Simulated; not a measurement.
**Single-point calculation, with input and output: MgS**

- system: MgS (P3m1, 4 atoms in the cell)
- method: DFT PBE, scalar-relativistic, plane waves, PAW, no spin polarisation

The structure derives from a Materials Project entry. Figures and captions count atoms from 1; the log counts them from 0 in places.

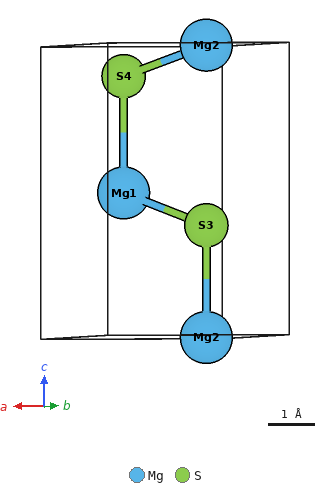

*The structure (ball-and-stick view of the cell of the calculation, seen at an oblique angle; atoms are numbered from 1 in the order of the input).*

Near neighbours in the crystal (not all of them lie inside the picture): Mg has 4 S at 2.42 to 2.57 Å; S has 4 Mg at 2.42 to 2.57 Å.

### The input
```yaml
crystal:
  lattice:
    - [4.0346224068, 0.0, 0.0]
    - [-2.0173112034, 3.494085499, 0.0]
    - [0.0, 0.0, 6.43229418]
  atoms:
    - { symbol: Mg, position: [0.66666667, 0.33333333, 0.49575485] }
    - { symbol: Mg, position: [0.33333333, 0.66666667, 0.99575485] }
    - { symbol: S, position: [0.33333333, 0.66666667, 0.37924415] }
    - { symbol: S, position: [0.66666667, 0.33333333, 0.8947907026] }
basis:
  ecutwfc: 420
  fft_grid_basis: typed
kpoints:
  mp_grid: { grid: [9, 9, 6] }
hamiltonian:
  xc: pbe
  pseudopotentials: { kind: paw }
scf:
  occupations: { method: gaussian, width: 0.05 }
output:
  forces: true
  stress: true
  eigenvalues: true
  bader: true
  write_density: true
  volumetric_format: npy
```

Hardware: 1 thread of Arm Neoverse N1, 98 GiB of memory available, shared host.

Launched with:
```bash
dft run input.yaml --threads 1 --pin off --max-ram 2560MiB --backend cpu --events-out ev --progress --plain --runs-dir out
```

### What the program printed
```
Engine: dft, aarch64-unknown-linux-gnu
Pseudopotentials: kind: paw
Pseudopotential: Mg, paw, valence charge 10, recommended cutoff 420 eV (normal), Mg.paw
Pseudopotential: S, paw, valence charge 6, recommended cutoff 420 eV (normal), S.paw
Functional definition: PBE
  parameter kappa = 0.804
  parameter beta = 0.06672455060314922
  exchange = pbe_x(kappa = kappa, mu = beta*pi^2/3)
  correlation = pbe_c(beta = beta)
Crystal: 4 atoms, lattice volume = 90.678 Å³
Basis set: ecut = 420 eV, 1785 PW (Γ), exchange–correlation on 54×54×90 points (8 copies of the dense FFT grid, shifted against one another)
Bands: 20, of which v1, the nominal top of the filled ones, is band 16 counted from 1 (15 counted from 0)
Symmetry: 6 space group operations
Space group: P3m1 (ITA 156), of the structure as read, at distance tolerance 4.5e-5 Å
k-points: 62 of 486 (time reversal used)
Non-local potential: Mg, projectors of the file, l = 0: 3, l = 1: 2, l = 2: 1
Non-local potential: S, projectors of the file, l = 0: 2, l = 1: 2, l = 2: 2
PAW form: soft (Blöchl's): semilocal exchange-correlation on the pseudo side does not see the compensation charge
PAW one-centre angular grid: Mg, 110 points (default); XC on 64 Gauss nodes
PAW one-centre angular grid: S, 110 points (default); XC on 64 Gauss nodes
Initial density: superposition of atomic densities (neutral atoms: chi_scale 0, normalization atom), corrected by the library's trained network
Initial wavefunctions: pseudopotential atomic-orbital guess
Functional: x = pbe(κ = 0.804, μ = 0.2195149727645171), c = pbe(β = 0.06672455060314922)
SCF iter   1: F=—  HF=-5657.436809 eV  |F-HF|=—  |Δ(HF+E_count)|=         —  Δρ=6.20e-4  dr2=2.39e-4  ethr=1.77e-3  ⟨swp⟩=6.2  Hψ=6072  notcnv=0
preconditioner: auto → Resta (q_TF=auto, 2.294 Å⁻¹)  ε∞=3.5  [insulator: Δε(μ)=3.357 eV  Ē_g=9.828 eV  σ=0.050 eV  W_gap=1.00  n_scr=22 (ndim 8)  ℏωp=15.6 eV  f_vac=0.038  D(μ)=0.00/eV (n_scr^D=0)  ε∞_Penn≈3.5]
SCF iter   2: F=—  HF=-5657.433408 eV  |F-HF|=—  |Δ(HF+E_count)|=   3.40e-3  Δρ=3.72e-4  dr2=1.42e-4  ethr=7.47e-7  ⟨swp⟩=3.0  Hψ=2930  notcnv=0
SCF iter   3: F=—  HF=-5657.433382 eV  |F-HF|=—  |Δ(HF+E_count)|=   2.53e-5  Δρ=2.13e-4  dr2=4.88e-5  ethr=4.42e-7  ⟨swp⟩=2.8  Hψ=1688  notcnv=0
SCF iter   4: F=—  HF=-5657.433388 eV  |F-HF|=—  |Δ(HF+E_count)|=   5.77e-6  Δρ=7.09e-5  dr2=4.11e-6  ethr=1.53e-7  ⟨swp⟩=3.0  Hψ=2232  notcnv=0
SCF iter   5: F=—  HF=-5657.433388 eV  |F-HF|=—  |Δ(HF+E_count)|=   4.01e-7  Δρ=2.72e-5  dr2=4.59e-7  ethr=1.28e-8  ⟨swp⟩=3.0  Hψ=2145  notcnv=0
SCF iter   6: F=-5657.433388 eV  HF=-5657.433388 eV  |F-HF|=2.26e-8  |Δ(HF+E_count)|=   9.68e-8  Δρ=7.80e-6  dr2=4.67e-8  ethr=3.13e-10  ⟨swp⟩=5.6  Hψ=5388  notcnv=0
SCF 1 converged in 6 iterations: F = -5657.433388 eV  dr2 = 4.67e-8
  greatest PAW one-centre occupation: 1.000 electrons in one spin orbital (limit 2), on the Mg atom at site 1 (counted from 0), in its partial waves of l = 0
```

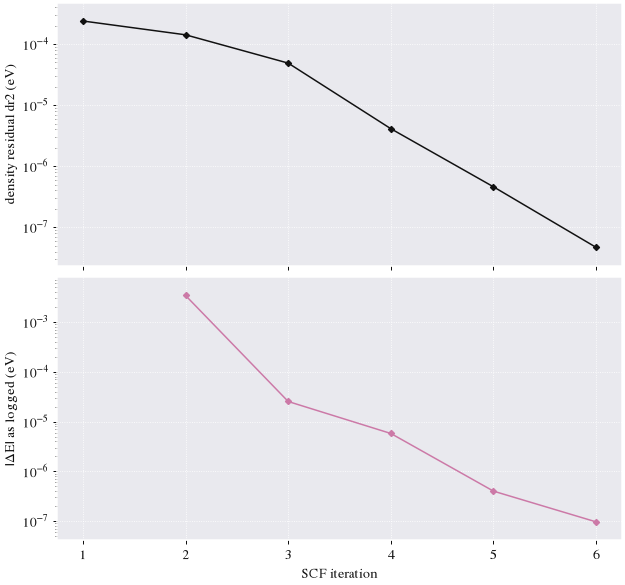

*Convergence of the self-consistent field: density residual dr2 and size of the energy change against the SCF iteration.*

The residual falls at every step.

```
SCF converged after 6 iterations
Free energy (F): -5657.433388 eV
Harris-Foulkes:  -5657.433388 eV  (|F-HF|=2.26e-8)
Internal energy: -5657.433388 eV  (E = F + TS)
E sigma→0 (E₀):  -5657.433388 eV
Fermi energy:    5.021280 eV
--- Per-component energies (eV) ---
  E_band       = -739.852511
  E_kinetic    = 368.348703
  E_local      = -3773.848140  (includes V_loc(G=0)·N_el)
  E_nonlocal   = 247.189378
  E_hartree    = 1368.300354
  E_xc         = -254.265120
  E_vxc        = -252.295282  (∫ρ·V_xc dr)
  E_paw        = -1785.521838  (= ΣΔE_a)
  E_vpaw       = -65.842523  (= ΣTr[D̂ρ^β])
  E_aug_tail   = -0.000004  (compensation charges beyond the density's cutoff)
  E_ewald      = -1827.636720
  E_smearing   = -0.000000  (= −TS)
  E_closure    = -0.000000  (closes the sum)
  Σ components = -5657.433388   (vs F -5657.433388, Δ=0.00e0)
--- Forces (eV/Å), atoms counted from 1 ---
  atom   1  Mg     0.00000000    -0.00000000     0.28594030
  atom   2  Mg     0.00000000     0.00000000     0.19163533
  atom   3  S      0.00000000     0.00000000     0.18638083
  atom   4  S     -0.00000000    -0.00000000    -0.66400338
  max |Σ_I F_I| component: 4.69e-5 eV/Å
--- Stress (GPa, compression-positive) ---
        1.809433       0.000000       0.000000
        0.000000       1.809433       0.000000
        0.000000       0.000000      -0.163836
  P = ⅓ Tr σ = 1.1517 GPa (11.517 kbar)
--- Band table (eV; the first three rows and the last of 62) ---
  k-point 0: bands = ["-70.7336", "-70.5624", "-37.4959", "-37.4846", "-37.4846", "-37.3272", "-37.3132", "-37.3132", "-8.1446", "-7.4108", "0.1043", "2.6565", "2.6565", "3.0798", "3.0798", "3.3410", "6.7015", "7.9413", "10.7087", "10.7087"]
  k-point 1: bands = ["-70.7336", "-70.5624", "-37.4959", "-37.4846", "-37.4846", "-37.3272", "-37.3132", "-37.3132", "-8.1028", "-7.4672", "0.2666", "2.6819", "2.6819", "2.9818", "3.0509", "3.0509", "7.0580", "8.0131", "10.6799", "10.6799"]
  k-point 2: bands = ["-70.7336", "-70.5624", "-37.4959", "-37.4846", "-37.4846", "-37.3272", "-37.3132", "-37.3132", "-7.9863", "-7.6126", "0.7252", "2.2210", "2.7509", "2.7509", "2.9749", "2.9749", "7.7464", "8.1727", "10.6920", "10.6920"]
  k-point 61: bands = ["-70.7336", "-70.5624", "-37.4957", "-37.4861", "-37.4857", "-37.3270", "-37.3148", "-37.3143", "-7.2845", "-7.2844", "0.4398", "0.4881", "1.1964", "1.3163", "2.7436", "2.8318", "8.9818", "9.0403", "9.5643", "9.8118"]
--- Bader charges: 4 sites ---
  site symbol  charge [e]  shift [e]
     0     Mg      1.6356     0.0015
     1     Mg      1.6375     0.0020
     2      S     -1.6362     0.0017
     3      S     -1.6369     0.0018
  estimated error of the sums over rays = 4.1e-4 e
```

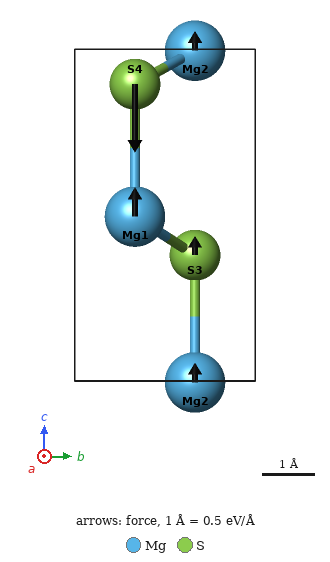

*Forces on the atoms as black arrows (ball-and-stick view of the cell of the calculation, along the a axis; atoms are numbered from 1 in the order of the input).*

The largest act on S4 (0.66 eV/Å); Mg1 (0.29 eV/Å). The geometry is not a stationary point of this energy.

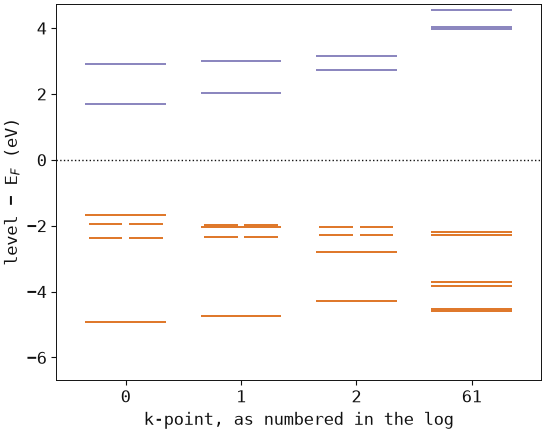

*Kohn–Sham levels near the Fermi level (dotted) at the few k-points that the log prints; levels within 0.02 eV of each other stand side by side.*

Among these points the highest filled and lowest empty levels are 3.36 eV apart, which is the gap on the mesh.

### Results in brief

| quantity | value |
| --- | --- |
| outcome | converged |
| space group (tolerance 0.01 Å) | P3m1 (156) |
| electrons treated | 32 |
| free energy | −5657.4334 eV |
| Fermi energy | 5.021 eV |
| gap on the k-point mesh | 3.36 eV |
| pressure | 1.15 GPa |
| largest force (length of the vector) | 0.664 eV/Å |
| wall time | 65 s |
| peak memory | 0.38 GiB |
